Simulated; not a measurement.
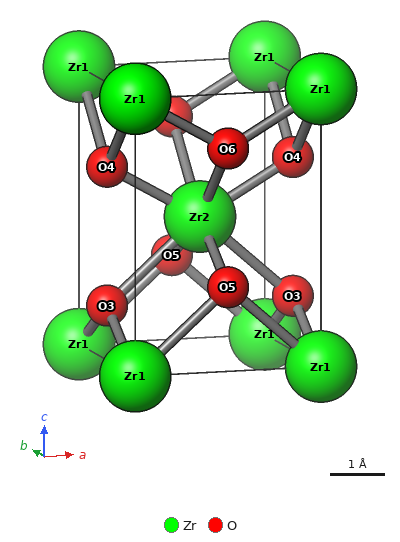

Figure 1. The structure (ball-and-stick view of the cell of the calculation, seen slightly off an axis; atoms are numbered from 1 in the order of the input).

**Single-point calculation of ZrO$_{2}$**

System: ZrO$_{2}$ (P4₂/nmc, 6 atoms in the cell).
Method: DFT, LDA, plane waves, PAW, no spin polarisation.

The structure derives from an entry of the Crystallography Open Database. The geometry comes from this level: r2SCAN. It belongs to a series of runs on one base structure; here: drawn settings. Figures and captions count atoms from 1; the log counts them from 0 in places.

## Input file
```yaml
crystal:
  lattice:
    - [3.6010266441, 0.0, 0.0]
    - [0.0, 3.6010266441, 0.0]
    - [0.0, 0.0, 5.227183835]
  atoms:
    - { symbol: Zr, position: [0.0, 0.0, 0.0] }
    - { symbol: Zr, position: [0.5, 0.5, 0.5] }
    - { symbol: O, position: [0.0, 0.5, 0.1969684499] }
    - { symbol: O, position: [0.0, 0.5, 0.6969684499] }
    - { symbol: O, position: [0.5, 0.0, 0.3030315501] }
    - { symbol: O, position: [0.5, 0.0, 0.8030315501] }
kpoints:
  mp_grid: { grid: [6, 6, 4] }
hamiltonian:
  xc: lda
scf:
  occupations: { method: fixed }
output:
  optics:
    e_range: [2, 15]
    de: 0.2
    sigma: 0.15
    scissors: 0.6
    scheme: fermi_dirac
    bands: scf
  write_density: true
  write_potential: true
  elf: true
  volumetric_format: npy
```

Run on 4 threads of Intel Xeon @ 2.50GHz (Skylake/Cascade Lake), 192 GiB of memory available, shared host.

Command:
```bash
dft run input.yaml --threads 4 --pin off --max-ram 5529MiB --backend cpu --events-out ev --progress --plain --runs-dir out
```

## Log
```
Engine: dft, x86_64-unknown-linux-gnu
Pseudopotentials: kind: paw
Pseudopotential: Zr, paw, valence charge 12, recommended cutoff 420 eV (normal), Zr.paw
Pseudopotential: O, paw, valence charge 6, recommended cutoff 420 eV (normal), O.paw
Functional definition: SPW92
  exchange = slater_x
  correlation = pw_c
Crystal: 6 atoms, lattice volume = 67.783 Å³
Basis set: ecut = 420 eV, 1297 PW (Γ)
Bands: 30, of which v1, the nominal top of the filled ones, is band 24 counted from 1 (23 counted from 0)
Symmetry: 16 space group operations
Space group: P42/nmc (ITA 137), of the structure as read, at distance tolerance 4.1e-5 Å
k-points: 30 of 144
Non-local potential: Zr, projectors of the file, l = 0: 3, l = 1: 2, l = 2: 2, l = 3: 2
Non-local potential: O, projectors of the file, l = 0: 2, l = 1: 2, l = 2: 1
PAW form: soft (Blöchl's): semilocal exchange-correlation on the pseudo side does not see the compensation charge
PAW frozen core: Zr, regenerated for the run's functional, and the local potential with it (the file was generated under x = pbe(κ = 0.804, μ = 0.2195149727645171), c = pbe(β = 0.06672455060314922))
PAW frozen core: O, regenerated for the run's functional, and the local potential with it (the file was generated under x = pbe(κ = 0.804, μ = 0.2195149727645171), c = pbe(β = 0.06672455060314922))
PAW one-centre angular grid: Zr, 590 points (default); XC on 64 Gauss nodes
PAW one-centre angular grid: O, 110 points (default); XC on 64 Gauss nodes
Initial density: superposition of atomic densities (neutral atoms: chi_scale 0, normalization atom), corrected by the library's trained network
Initial wavefunctions: pseudopotential atomic-orbital guess
Functional: x = slater, c = lda
SCF iter   1: F=—  HF=-10387.152158 eV  |F-HF|=—  |Δ(HF+E_count)|=         —  Δρ=1.84e-2  dr2=2.03e-1  ethr=1.77e-3  ⟨swp⟩=3.8  Hψ=3329  notcnv=0  defer=67
preconditioner: auto → Resta (q_TF=auto, 2.576 Å⁻¹)  ε∞=4.3  [insulator: Δε(μ)=3.736 eV  Ē_g=16.494 eV  n_scr=20 (ndim 8)  ℏωp=29.9 eV  f_vac=0.019  ε∞_Penn≈4.3]
SCF iter   2: F=—  HF=-10387.106328 eV  |F-HF|=—  |Δ(HF+E_count)|=   4.58e-2  Δρ=6.08e-3  dr2=1.11e-2  ethr=4.23e-4  ⟨swp⟩=2.0  Hψ=1522  notcnv=0  defer=117
SCF iter   3: F=—  HF=-10387.103667 eV  |F-HF|=—  |Δ(HF+E_count)|=   2.66e-3  Δρ=2.64e-3  dr2=2.32e-3  ethr=2.32e-5  ⟨swp⟩=2.0  Hψ=1286  notcnv=0  defer=120
SCF iter   4: F=—  HF=-10387.103055 eV  |F-HF|=—  |Δ(HF+E_count)|=   6.12e-4  Δρ=3.21e-4  dr2=7.49e-5  ethr=4.83e-6  ⟨swp⟩=3.0  Hψ=1495  notcnv=0  defer=120
SCF iter   5: F=—  HF=-10387.103045 eV  |F-HF|=—  |Δ(HF+E_count)|=   9.80e-6  Δρ=5.65e-5  dr2=2.20e-6  ethr=1.56e-7  ⟨swp⟩=2.5  Hψ=1322  notcnv=0  defer=60
SCF iter   6: F=—  HF=-10387.103044 eV  |F-HF|=—  |Δ(HF+E_count)|=   8.86e-7  Δρ=8.68e-6  dr2=4.33e-8  ethr=4.59e-9  ⟨swp⟩=2.3  Hψ=1339  notcnv=0  defer=60
SCF iter   7: F=—  HF=-10387.103044 eV  |F-HF|=—  |Δ(HF+E_count)|=   1.46e-8  Δρ=1.50e-6  dr2=8.31e-10  ethr=9.02e-11  ⟨swp⟩=2.0  Hψ=1428  notcnv=0  defer=60
SCF iter   8: F=—  HF=-10387.103044 eV  |F-HF|=—  |Δ(HF+E_count)|=  3.13e-10  Δρ=1.92e-7  dr2=1.72e-11  ethr=1.73e-12  ⟨swp⟩=2.0  Hψ=1192  notcnv=0  defer=60
SCF iter   9: F=-10387.103044 eV  HF=-10387.103044 eV  |F-HF|=5.46e-12  |Δ(HF+E_count)|=  7.28e-12  Δρ=1.35e-8  dr2=6.34e-14  ethr=1.00e-12  ⟨swp⟩=7.7  Hψ=2695  notcnv=0
SCF 1 converged in 9 iterations: F = -10387.103044 eV  dr2 = 6.34e-14
  greatest PAW one-centre occupation: 0.997 electrons in one spin orbital (limit 2), on the Zr atom at site 1 (counted from 0), in its partial waves of l = 0
```

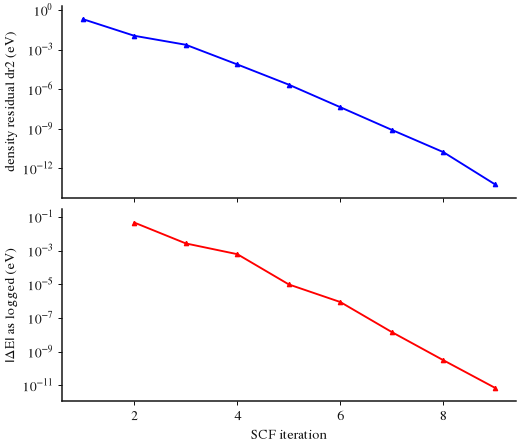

Figure 2. Convergence of the self-consistent field: density residual dr2 and size of the energy change against the SCF iteration. The residual falls at every step.

```
Optics k sum: 0 of 30 k-points
Optics k sum: 2 of 30 k-points
Optics k sum: 3 of 30 k-points
Optics k sum: 5 of 30 k-points
Optics k sum: 6 of 30 k-points
Optics k sum: 8 of 30 k-points
Optics k sum: 9 of 30 k-points
Optics k sum: 11 of 30 k-points
Optics k sum: 12 of 30 k-points
Optics k sum: 14 of 30 k-points
Optics k sum: 15 of 30 k-points
Optics k sum: 17 of 30 k-points
Optics k sum: 18 of 30 k-points
Optics k sum: 20 of 30 k-points
Optics k sum: 21 of 30 k-points
Optics k sum: 23 of 30 k-points
Optics k sum: 24 of 30 k-points
Optics k sum: 26 of 30 k-points
Optics k sum: 27 of 30 k-points
Optics k sum: 29 of 30 k-points
Optics k sum: 30 of 30 k-points
Optics k sum: 0 of 30 k-points
Optics k sum: 2 of 30 k-points
Optics k sum: 3 of 30 k-points
Optics k sum: 5 of 30 k-points
Optics k sum: 6 of 30 k-points
Optics k sum: 8 of 30 k-points
Optics k sum: 9 of 30 k-points
Optics k sum: 11 of 30 k-points
Optics k sum: 12 of 30 k-points
Optics k sum: 14 of 30 k-points
Optics k sum: 15 of 30 k-points
Optics k sum: 17 of 30 k-points
Optics k sum: 18 of 30 k-points
Optics k sum: 20 of 30 k-points
Optics k sum: 21 of 30 k-points
Optics k sum: 23 of 30 k-points
Optics k sum: 24 of 30 k-points
Optics k sum: 26 of 30 k-points
Optics k sum: 27 of 30 k-points
Optics k sum: 29 of 30 k-points
Optics k sum: 30 of 30 k-points
SCF converged after 9 iterations
Free energy (F): -10387.103044 eV
Harris-Foulkes:  -10387.103044 eV  (|F-HF|=5.46e-12)
Internal energy: -10387.103044 eV  (E = F + TS)
E sigma→0 (E₀):  -10387.103044 eV
Fermi energy:    10.697030 eV
--- Per-component energies (eV) ---
  E_band       = -159.685406
  E_kinetic    = 1368.997475
  E_local      = -2359.609259  (includes V_loc(G=0)·N_el)
  E_nonlocal   = 359.022073
  E_hartree    = 771.017675
  E_xc         = -614.988270
  E_vxc        = -759.373568  (∫ρ·V_xc dr)
  E_paw        = -6284.321154  (= ΣΔE_a)
  E_vpaw       = -310.767772  (= ΣTr[D̂ρ^β])
  E_aug_tail   = 0.010299  (compensation charges beyond the density's cutoff)
  E_ewald      = -3628.360369
  E_core_change = 1.128488  (= ΣΔE_core)
  E_smearing   = -0.000000  (= −TS)
  E_closure    = 0.000000  (closes the sum)
  Σ components = -10387.103044   (vs F -10387.103044, Δ=0.00e0)
--- Band table (eV; the first three rows and the last of 30) ---
  k-point 0: bands = ["-36.4933", "-36.4405", "-15.1052", "-14.5823", "-14.5823", "-14.4607", "-14.4322", "-14.4322", "-6.5421", "-5.2767", "-4.6448", "-4.3255", "5.7833", "6.0614", "6.2460", "6.2460", "8.3033", "8.3033", "9.4045", "9.4045", "9.9526", "10.5738", "10.6040", "10.6040", "14.6723", "15.1607", "15.8923", "15.9832", "17.3246", "17.4051"]
  k-point 1: bands = ["-36.4856", "-36.4483", "-15.0211", "-14.5671", "-14.5606", "-14.5606", "-14.4544", "-14.4544", "-6.2823", "-5.1503", "-4.9582", "-4.4721", "6.2612", "6.4203", "6.4203", "6.6242", "7.7219", "7.7219", "9.1225", "9.7142", "9.8634", "9.8634", "10.6452", "10.6452", "14.8256", "15.4056", "15.6823", "15.9888", "17.9056", "18.3017"]
  k-point 2: bands = ["-36.4670", "-36.4670", "-14.8050", "-14.8050", "-14.5121", "-14.5121", "-14.5034", "-14.5034", "-5.6422", "-5.6422", "-4.8251", "-4.8251", "6.8425", "6.8425", "7.0450", "7.0450", "7.5419", "7.5419", "8.0458", "8.0458", "10.1711", "10.1711", "10.6878", "10.6878", "15.2263", "15.2263", "15.8557", "15.8557", "19.0643", "19.0643"]
  k-point 29: bands = ["-36.4328", "-36.4328", "-14.9435", "-14.9435", "-14.9435", "-14.9435", "-14.5968", "-14.5968", "-4.7264", "-4.7264", "-4.7264", "-4.7264", "6.4356", "6.4356", "6.8016", "6.8016", "8.9057", "8.9057", "8.9057", "8.9057", "9.2488", "9.2488", "10.6307", "10.6307", "15.8118", "15.8118", "16.3242", "16.3242", "17.1550", "17.1550"]
```

## File v_z.tsv
```
# z_ang	v_es[eV]	v_tot[eV]
# format = dft-planar-average/11
# xc	lda
# density_cutoff_ev	1680
# datasets	Zr=:simpson_from_first_knot:soft:shift=-1684182	O=:simpson_from_first_knot:soft:shift=-566719
# lattice	3.601026644	0.000000000	0.000000000
# lattice	0.000000000	3.601026644	0.000000000
# lattice	0.000000000	0.000000000	5.227183835
# sites	6
# site	40	0.000000000	0.000000000	0.000000000
# site	40	1.800513322	1.800513322	2.613591917
# site	8	0.000000000	1.800513322	1.029590297
# site	8	0.000000000	1.800513322	3.643182215
# site	8	1.800513322	0.000000000	1.584001620
# site	8	1.800513322	0.000000000	4.197593538
0.000000	1.157397e0	-1.032987e1
0.145200	1.603357e0	-9.913131e0
0.290399	2.847247e0	-8.748726e0
0.435599	4.144890e0	-7.569107e0
0.580798	5.317888e0	-6.540909e0
0.725998	6.464317e0	-5.561474e0
0.871197	7.167654e0	-5.056713e0
1.016397	7.054888e0	-5.392745e0
1.161596	6.717854e0	-5.919609e0
1.306796	6.642776e0	-6.069868e0
1.451996	6.717854e0	-5.919609e0
1.597195	7.054888e0	-5.392745e0
1.742395	7.167654e0	-5.056713e0
1.887594	6.464317e0	-5.561474e0
2.032794	5.317888e0	-6.540909e0
2.177993	4.144890e0	-7.569107e0
2.323193	2.847247e0	-8.748726e0
2.468392	1.603357e0	-9.913131e0
2.613592	1.157397e0	-1.032987e1
2.758791	1.603357e0	-9.913131e0
2.903991	2.847247e0	-8.748726e0
3.049191	4.144890e0	-7.569107e0
3.194390	5.317888e0	-6.540909e0
3.339590	6.464317e0	-5.561474e0
3.484789	7.167654e0	-5.056713e0
3.629989	7.054888e0	-5.392745e0
3.775188	6.717854e0	-5.919609e0
3.920388	6.642776e0	-6.069868e0
4.065587	6.717854e0	-5.919609e0
4.210787	7.054888e0	-5.392745e0
4.355987	7.167654e0	-5.056713e0
4.501186	6.464317e0	-5.561474e0
4.646386	5.317888e0	-6.540909e0
4.791585	4.144890e0	-7.569107e0
4.936785	2.847247e0	-8.748726e0
5.081984	1.603357e0	-9.913131e0
```

## File optics_head.txt
```
# E[eV]	eps2_xx	eps2_yy	eps2_zz	eps2_xy	eps2_xz	eps2_yz	eps1_xx	eps1_yy	eps1_zz	eps1_xy	eps1_xz	eps1_yz	loss_summed_bands_xx	loss_summed_bands_yy	loss_summed_bands_zz
# format = dft-optics/6
# eps_inf(xx yy zz) = 4.020047 4.020047 3.421232
# eps_inf_bands = summed_by_request
# eps_inf_summed_bands(xx yy zz) = 4.020047 4.020047 3.421232
# k_sum = mesh_cells
# eps2_relative_error = 0.0036
# eps_inf_relative_error = 0.0037
# f_sum_n_eff(xx yy zz) = 12.805596 12.805596 12.606344 of n_electrons = 48.000000
# f_sum_n_eff_momentum_only(xx yy zz) = 12.849913 12.849913 12.532071
# loss_f_sum_n_eff(xx yy zz) = 13.544939 13.544939 13.252310
# perfect_screening_sum(xx yy zz) = 0.751247 0.751247 0.707708
# perfect_screening_sum_on_rows(xx yy zz) = 0.241128 0.241128 0.365531
# the maxima of the summed bands' own loss function (the loss_summed_bands columns) are measured between the rows too: peak_sampling_summed_bands says what part of their heights the rows count for, and missed_extrema_summed_bands lists those of which they count for under four fifths, the half width
# peak_sampling_summed_bands_xx(least_part_sampled least_sampled_at_ev n_extrema n_missed) = 1.428425e-9 14.563964968114199 4 1
# missed_extrema_summed_bands_xx_0(kind at_ev height curvature_half_width_ev lorentzian_area_ev part_sampled) = finite 14.563964968114199 2.453150e6 1.525250e-6 1.175480e1 1.428425e-9
# peak_sampling_summed_bands_yy(least_part_sampled least_sampled_at_ev n_extrema n_missed) = 1.428425e-9 14.563964968114199 4 1
# missed_extrema_summed_bands_yy_0(kind at_ev height curvature_half_width_ev lorentzian_area_ev part_sampled) = finite 14.563964968114199 2.453150e6 1.525250e-6 1.175480e1 1.428425e-9
# peak_sampling_summed_bands_zz(least_part_sampled least_sampled_at_ev n_extrema n_missed) = 6.959003e-5 14.007182487069317 4 1
# missed_extrema_summed_bands_zz_0(kind at_ev height curvature_half_width_ev lorentzian_area_ev part_sampled) = finite 14.007182487069317 5.258942e4 5.991885e-5 9.899465e0 6.959003e-5
# n_bands = 30
# the loss_summed_bands columns' heights are not shown to be converged in n_bands (the SCF's count)
# valid_up_to_ev = 5.592827
# loss_band_truncation_warned_of = loss_summed_bands_xx loss_summed_bands_yy loss_summed_bands_zz
# least_direct_gap_ev = 4.068241e0 at k(fractional) = 0.000000 0.000000 0.000000, k_point = 0, channel = 0, bands = 23 24 (counted from 0)
# evaluated_top_ev = 59.200000
# all_electron_strengths = true
```

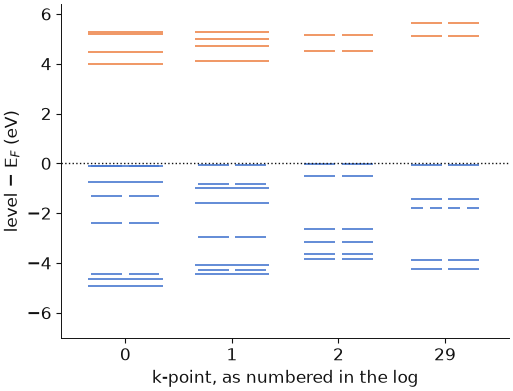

Figure 3. Kohn–Sham levels near the Fermi level (dotted) at the few k-points that the log prints; levels within 0.02 eV of each other stand side by side. Among these points the highest filled and lowest empty levels are 3.98 eV apart, which is the gap on the mesh.

## Summary

- outcome: converged
- space group (tolerance 0.01 Å): P4₂/nmc (137)
- electrons treated: 48
- free energy: −10387.1030 eV
- Fermi energy: 10.697 eV
- gap on the k-point mesh: 3.98 eV
- wall time: 14 s (CPU time 53 s)
- peak memory: 0.75 GiB

## Remarks

Settings chosen away from the usual ones: drawn settings.
